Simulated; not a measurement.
## Band-structure calculation of Nb₃Br₈ (part 2 of 2)

Nb₃Br₈ (R-3m, 22 atoms in the cell); DFT r2SCAN, scalar-relativistic, plane waves, PAW, no spin polarisation; cutoff 500 eV, 6×6×6 k-mesh, Gaussian smearing of 0.01 eV. The structure derives from an entry of the Crystallography Open Database.

Geometry of the input (Å; fractional positions):
```
3.5137  2.0286  13.1901
-3.5137  2.0286  13.1901
0.0000  -4.0573  13.1901
Nb 0.5519  0.1454  0.5519
Nb 0.5519  0.5519  0.1454
Nb 0.1454  0.5519  0.5519
Nb 0.4481  0.8546  0.4481
Nb 0.8546  0.4481  0.4481
Nb 0.4481  0.4481  0.8546
Br 0.2153  0.2153  0.2153
Br 0.7847  0.7847  0.7847
Br 0.3671  0.3671  0.3671
Br 0.6329  0.6329  0.6329
Br 0.8831  0.3749  0.8831
Br 0.8831  0.8831  0.3749
Br 0.3749  0.8831  0.8831
Br 0.1169  0.6251  0.1169
Br 0.6251  0.1169  0.1169
Br 0.1169  0.1169  0.6251
Br 0.2947  0.7919  0.2947
Br 0.2947  0.2947  0.7919
Br 0.7919  0.2947  0.2947
Br 0.7053  0.2081  0.7053
Br 0.2081  0.7053  0.7053
Br 0.7053  0.7053  0.2081
```

Output, continued
```
  k-point 1: bands = ["-50.0012", "-50.0012", "-49.9115", "-49.9115", "-49.9114", "-49.9114", "-25.6962", "-25.6962", "-25.5017", "-25.5017", "-25.4995", "-25.4995", "-25.4955", "-25.4955", "-25.3802", "-25.3802", "-25.3792", "-25.3792", "-25.1484", "-25.1484", "-24.9935", "-24.9935", "-24.9894", "-24.9894", "-10.1149", "-10.0359", "-9.6582", "-9.5294", "-9.0941", "-9.0508", "-9.0288", "-9.0192", "-8.9699", "-8.9437", "-8.7815", "-8.7471", "-8.4366", "-8.4089", "-8.4088", "-8.3805", "0.7456", "0.7573", "0.7800", "0.8320", "1.0733", "1.2119", "1.2827", "1.3363", "1.5191", "1.5971", "1.7199", "1.7235", "1.8613", "1.9606", "2.0418", "2.2039", "2.2543", "2.2816", "2.5875", "2.5912", "3.0101", "3.0523", "3.1164", "3.1293", "3.2544", "3.3346", "3.3453", "3.3615", "3.4916", "3.5324", "3.6504", "3.7171", "3.7913", "3.8265", "3.8785", "3.9448", "3.9858", "4.0177", "4.1165", "4.5403", "4.5657", "4.7381", "4.7847", "4.8329", "5.1656", "5.2179", "5.3905", "5.4409", "5.8411", "5.9449", "6.4984", "6.5220", "6.5528", "6.6104", "7.6336", "8.0178", "8.7534", "8.7565", "8.7578", "8.7745", "9.4798", "9.5339", "9.5405", "9.6109", "9.6385", "9.6997", "9.7757", "9.8707", "10.0753", "10.1043", "10.1343", "10.1663", "10.4339", "10.4578", "10.4905", "10.5945", "10.8168", "10.8468", "11.7654", "12.4606", "12.9972", "13.0628", "13.2289", "13.2839", "13.5796", "13.5975", "13.6627", "13.6672", "13.7825", "13.9551", "14.0996", "14.1652", "14.3027", "14.4763", "14.7951", "14.8069", "15.0233", "15.3340", "15.4374", "15.4948", "15.9018", "16.0733", "16.0968", "16.2437", "16.4024", "16.4731", "16.6235", "16.9910", "17.0598", "17.1481"]
  k-point 2: bands = ["-50.0009", "-50.0009", "-49.9118", "-49.9118", "-49.9114", "-49.9114", "-25.6886", "-25.6886", "-25.5000", "-25.5000", "-25.4936", "-25.4936", "-25.4934", "-25.4933", "-25.3826", "-25.3826", "-25.3795", "-25.3795", "-25.1525", "-25.1525", "-25.0040", "-25.0039", "-24.9914", "-24.9914", "-10.0478", "-9.9982", "-9.5789", "-9.4516", "-9.2384", "-9.1404", "-9.0298", "-9.0261", "-8.9960", "-8.9402", "-8.7530", "-8.7139", "-8.4953", "-8.4754", "-8.4127", "-8.3827", "0.9543", "0.9894", "1.0525", "1.0813", "1.2554", "1.2900", "1.5354", "1.5842", "1.6135", "1.7437", "1.7851", "1.8551", "1.9925", "2.1127", "2.1640", "2.1882", "2.2385", "2.3816", "2.4467", "2.4686", "2.8144", "2.8774", "2.8934", "3.0253", "3.1157", "3.1207", "3.1907", "3.3042", "3.3923", "3.4156", "3.4437", "3.6793", "3.6936", "3.7291", "3.7728", "3.8255", "4.0364", "4.1084", "4.1780", "4.1917", "4.2887", "4.6068", "4.6535", "4.6895", "4.7781", "4.7895", "5.2929", "5.3348", "5.7484", "5.7928", "6.4566", "6.4790", "6.5558", "6.6456", "7.5912", "7.9591", "8.7843", "8.7980", "8.8135", "8.8556", "9.3437", "9.4288", "9.4511", "9.5328", "9.5367", "9.5876", "9.6884", "9.7813", "10.0026", "10.0834", "10.0994", "10.2178", "10.3605", "10.4601", "10.5247", "10.6104", "10.9195", "11.0924", "12.5654", "13.1565", "13.4206", "13.6010", "13.6419", "13.8392", "13.8704", "14.1552", "14.2247", "14.3474", "14.3787", "14.5912", "14.6707", "14.7502", "14.9837", "15.0291", "15.2594", "15.3553", "15.4401", "15.5202", "15.5905", "15.6763", "15.8473", "16.0314", "16.0743", "16.3280", "16.3956", "16.6013", "16.6089", "16.7250", "16.7389", "16.9708"]
  k-point 31: bands = ["-50.0013", "-50.0013", "-49.9114", "-49.9114", "-49.9114", "-49.9114", "-25.7000", "-25.7000", "-25.5024", "-25.5024", "-25.5024", "-25.5024", "-25.4966", "-25.4966", "-25.3791", "-25.3791", "-25.3790", "-25.3790", "-25.1464", "-25.1464", "-24.9884", "-24.9884", "-24.9884", "-24.9884", "-10.1234", "-10.0825", "-9.6916", "-9.5375", "-9.0335", "-9.0279", "-9.0279", "-9.0269", "-8.9460", "-8.9460", "-8.7823", "-8.7739", "-8.4052", "-8.4052", "-8.3811", "-8.3811", "0.6544", "0.6544", "0.7123", "0.7123", "0.9718", "1.0721", "1.2083", "1.3899", "1.5358", "1.5566", "1.5566", "1.6927", "1.6927", "1.7655", "2.1360", "2.2585", "2.2585", "2.2878", "2.5928", "2.5928", "3.0278", "3.0920", "3.1743", "3.1743", "3.3439", "3.3439", "3.3568", "3.5699", "3.5699", "3.6264", "3.6811", "3.6811", "3.9532", "3.9532", "3.9871", "3.9871", "3.9871", "4.0543", "4.2409", "4.2647", "4.7825", "4.7825", "4.8203", "4.8203", "5.4640", "5.4640", "5.4785", "5.4785", "5.9266", "6.0012", "6.4882", "6.4882", "6.5985", "6.5985", "7.7966", "7.8908", "8.7326", "8.7326", "8.7456", "8.7456", "9.5402", "9.6063", "9.6063", "9.6183", "9.6183", "9.7684", "9.8971", "9.9866", "10.1841", "10.1841", "10.2036", "10.2036", "10.2529", "10.2529", "10.5371", "10.5371", "10.8211", "10.8444", "11.7287", "11.8088", "12.6998", "12.6998", "12.8517", "12.8517", "13.0437", "13.0869", "13.7433", "13.7800", "13.7800", "13.8504", "13.8504", "13.8611", "14.1247", "14.3010", "15.0989", "15.0989", "15.1775", "15.1775", "15.2645", "15.3282", "15.7242", "15.7242", "15.7519", "15.8126", "16.0720", "16.0720", "16.4063", "16.9151", "16.9151", "16.9784"]
--- Löwdin populations: 22 sites ---
  site symbol       q [e]
     0     Nb     12.6393
     1     Nb     12.6393
     2     Nb     12.6393
     3     Nb     12.6393
     4     Nb     12.6393
     5     Nb     12.6393
     6     Br      7.1413
     7     Br      7.1413
     8     Br      6.8029
     9     Br      6.8029
    10     Br      7.1839
    11     Br      7.1839
    12     Br      7.1839
    13     Br      7.1839
    14     Br      7.1839
    15     Br      7.1839
    16     Br      7.0318
    17     Br      7.0318
    18     Br      7.0318
    19     Br      7.0318
    20     Br      7.0318
    21     Br      7.0318
  spilling = 0.005166 (of n_electrons = 190.000000)
```

File populations.tsv
```
# site	symbol	l	j	q
# orbitals = lowdin
# n_electrons = 190.000000
# spilling = 0.005166
0	Nb	0_4S	-	1.961408
0	Nb	0_5S	-	0.556355
0	Nb	1_4P	-	5.993179
0	Nb	2_4D	-	4.128319
1	Nb	0_4S	-	1.961408
1	Nb	0_5S	-	0.556355
1	Nb	1_4P	-	5.993179
1	Nb	2_4D	-	4.128319
2	Nb	0_4S	-	1.961408
2	Nb	0_5S	-	0.556355
2	Nb	1_4P	-	5.993179
2	Nb	2_4D	-	4.128319
3	Nb	0_4S	-	1.961408
3	Nb	0_5S	-	0.556355
3	Nb	1_4P	-	5.993179
3	Nb	2_4D	-	4.128319
4	Nb	0_4S	-	1.961408
4	Nb	0_5S	-	0.556355
4	Nb	1_4P	-	5.993179
4	Nb	2_4D	-	4.128319
5	Nb	0_4S	-	1.961408
5	Nb	0_5S	-	0.556355
5	Nb	1_4P	-	5.993179
5	Nb	2_4D	-	4.128319
6	Br	0_4S	-	1.831905
6	Br	1_4P	-	5.309426
7	Br	0_4S	-	1.831905
7	Br	1_4P	-	5.309426
8	Br	0_4S	-	1.795682
8	Br	1_4P	-	5.007191
9	Br	0_4S	-	1.795682
9	Br	1_4P	-	5.007191
10	Br	0_4S	-	1.853021
10	Br	1_4P	-	5.330900
11	Br	0_4S	-	1.853021
11	Br	1_4P	-	5.330900
12	Br	0_4S	-	1.853021
12	Br	1_4P	-	5.330900
13	Br	0_4S	-	1.853021
13	Br	1_4P	-	5.330900
14	Br	0_4S	-	1.853021
14	Br	1_4P	-	5.330900
15	Br	0_4S	-	1.853021
15	Br	1_4P	-	5.330900
16	Br	0_4S	-	1.840974
16	Br	1_4P	-	5.190851
17	Br	0_4S	-	1.840974
17	Br	1_4P	-	5.190851
18	Br	0_4S	-	1.840974
18	Br	1_4P	-	5.190851
19	Br	0_4S	-	1.840974
19	Br	1_4P	-	5.190851
20	Br	0_4S	-	1.840974
20	Br	1_4P	-	5.190851
21	Br	0_4S	-	1.840974
21	Br	1_4P	-	5.190851
```

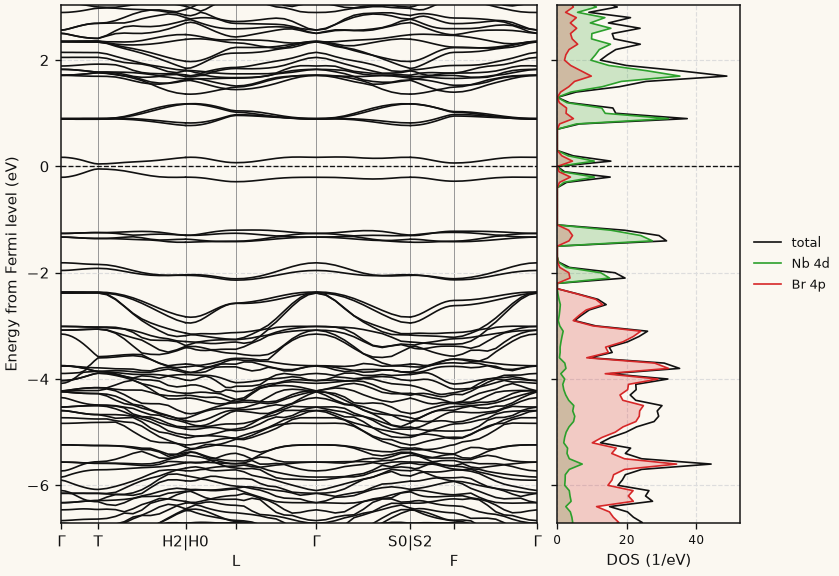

Fig. 1: Band structure along Γ–T–H2|H0–L–Γ–S0|S2–F–Γ and density of states (projected on Löwdin-orthogonalised atomic shells), with energies from the Fermi level. There is a gap of 0.09 eV on this path, direct, at T.

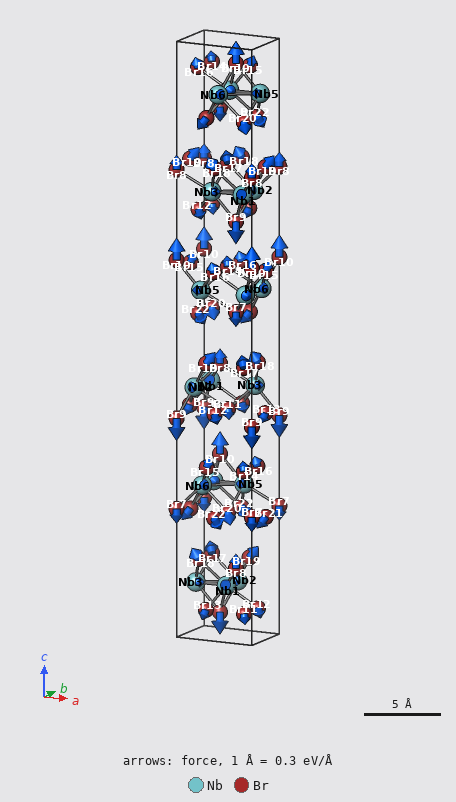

Fig. 2: Forces on the atoms as blue arrows (ball-and-stick view of the cell 3 times as large as that of the calculation, set on its symmetry axes, seen slightly off an axis; atoms are numbered from 1 in the order of the input). The largest act on Br9, Br10 (0.46 eV/Å); Br7, Br8, Br17, Br18, Br19, Br20 and 2 more (0.30 eV/Å); Br11, Br12, Br13, Br14, Br15, Br16 (0.23 eV/Å); all 6 Nb atoms (0.18 eV/Å). The geometry is not a stationary point of this energy.

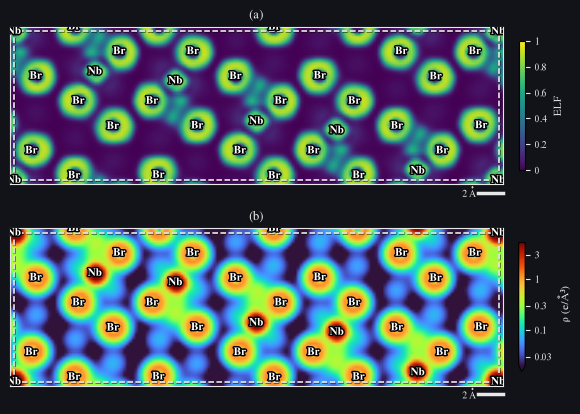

Fig. 3: (a) electron localisation function; (b) valence pseudo-density on the (110) plane of the conventional cell. Atoms in the plane: Nb and Br. Nb–Br (2.56 Å): ρ is about 0.44 e/Å³ halfway; the ELF is about 0.30 at the midpoint. Nb–Br (2.78 Å): the density is about 0.31 e/Å³ at the midpoint; the ELF is about 0.40 at the midpoint, which marks ionic bonding with no shared pair. Away from the nuclei the density in this plane falls to 0.006 e/Å³ at its lowest. The strong features right at Nb lie inside the PAW spheres (semicore, d or f shells) and say nothing about bonding. The fields are those of the smooth PAW valence density.

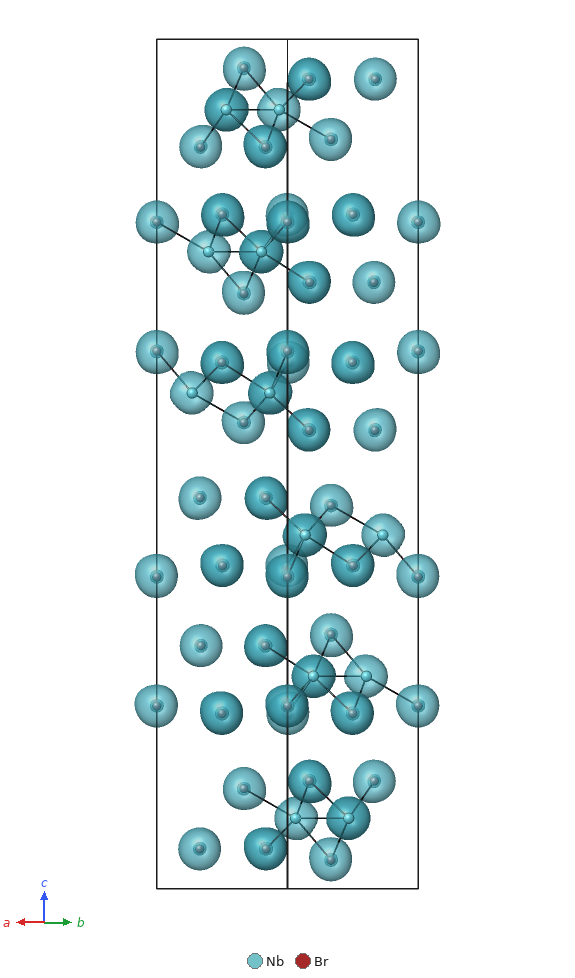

Fig. 4: Isosurface of the valence charge density (pseudo) at 0.6 e/Å³ (cyan), seen along [110]. Sticks mark near contacts. The outline is the cell set on symmetry axes. At this value the density breaks into separate islands; it holds about 60 % of the electrons treated as valence (semicore included). It is pinched off along the Nb–Br (2.55 Å), Nb–Nb (2.86 Å), Nb–Br (2.67 Å) and Nb–Br (2.78 Å) contacts. On the grid the lowest density along these lines, outside the cores, is 0.45 e/Å³ (Nb–Br, 2.55 Å), 0.39 e/Å³ (Nb–Nb, 2.86 Å), 0.36 e/Å³ (Nb–Br, 2.67 Å) and 0.28 e/Å³ (Nb–Br, 2.78 Å).

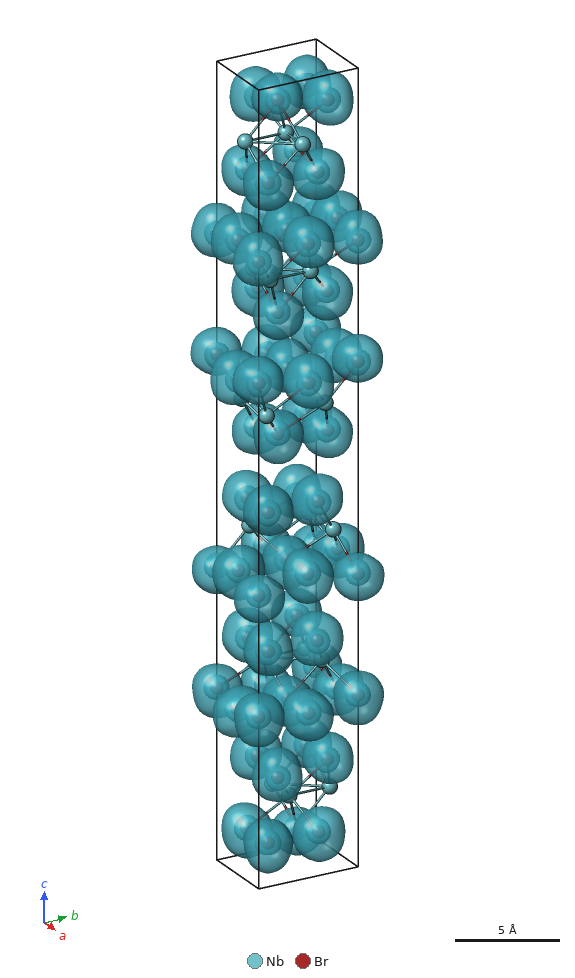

Fig. 5: Isosurface of the ELF at 0.7 (cyan), seen slightly off an axis. Only the valence region is drawn (cores and ρ < 0.01 e/Å³ removed). Sticks mark near contacts. The outline is the cell set on symmetry axes. Profiles from the grid: Nb–Br (2.55 Å): the ELF is about 0.35 at the midpoint. Nb–Nb (2.86 Å): the ELF is about 0.50 at the midpoint.

Time and hardware: the r2SCAN single point behind this (22 atoms in its input) needed 3 min of wall time on 8 threads of Intel Xeon Platinum 8259CL (Skylake/Cascade Lake), with a peak memory of 8.4 GiB. Launch command: `dft run input.yaml --threads 8 --pin off --max-ram 22528MiB --backend cpu --events-out ev --progress --plain --runs-dir out`. The host was shared, and the program was a development build.
